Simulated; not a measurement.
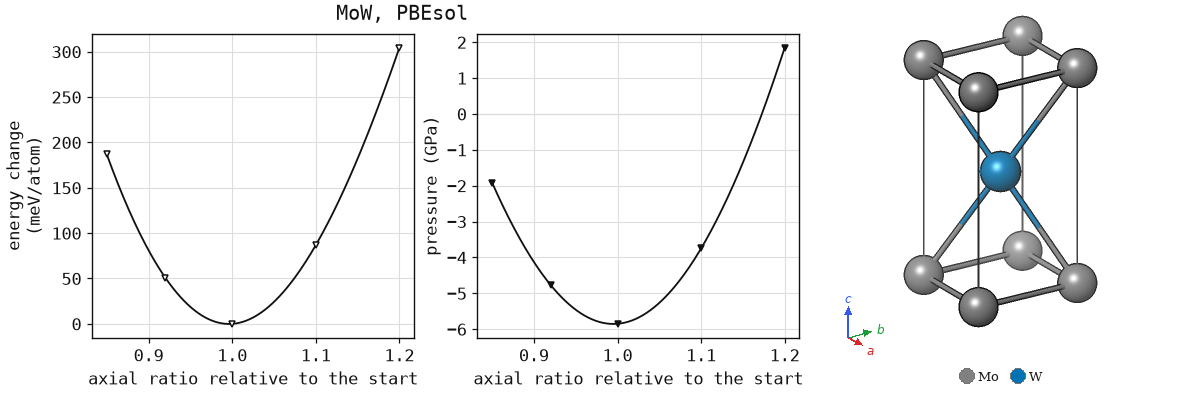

Energy change and pressure against relative axial ratio for MoW, space group Cmmm (No. 65). The cell is drawn beside the plot.

The energy change is 187 meV/atom at relative axial ratio 0.85 and 304 meV/atom at 1.20; the lowest computed point is at relative axial ratio 1.00 (0 meV/atom). The pressure goes from −1.914 GPa at relative axial ratio 0.85 to 1.849 GPa at 1.20, not monotonically, with a low of −5.850 GPa at 1.00, and changes sign near 1.17.

Calculation: deformation of a crystal at fixed volume, lengths along the axis scaled against those across it, fractional coordinates fixed, by plane-wave density functional theory with PAW datasets, free energies less that of the undisturbed cell, pressure positive in compression; scalar-relativistic. Level: PBEsol, no spin polarisation.

wave cutoff 420 eV; k mesh 20×20×12; occupations Gaussian; smearing width 0.15 eV; k shift (0, 0, 0) (mesh steps); start as given; path axial; axis direction (0, 0, 1) (Cartesian unit vector).

The given structure:
```xyz
2
Lattice="1.5793 -2.2343 0.0000 1.5793 2.2343 0.0000 0.0000 0.0000 4.4866" Properties=species:S:1:pos:R:3 pbc="T T T"
Mo    0.0000    0.0000    0.0000
W     1.5793    0.0000    2.2433
```

Keep in mind: reference crystal is not relaxed; the atomic fractions, and in a volume scan the shape, are frozen while scaling, which makes layered, chain and framework solids too stiff.

Run times: 5 of the runs behind this (PBEsol single point; inputs of 2 atoms) took 23 to 30 s of wall time each (median 24 s), on one thread (processor not recorded). Launch command: `dft run input.yaml --threads 1 --pin off --max-ram 1228MiB --backend cpu --events-out ev --progress --plain --runs-dir out`. The program was a development build.
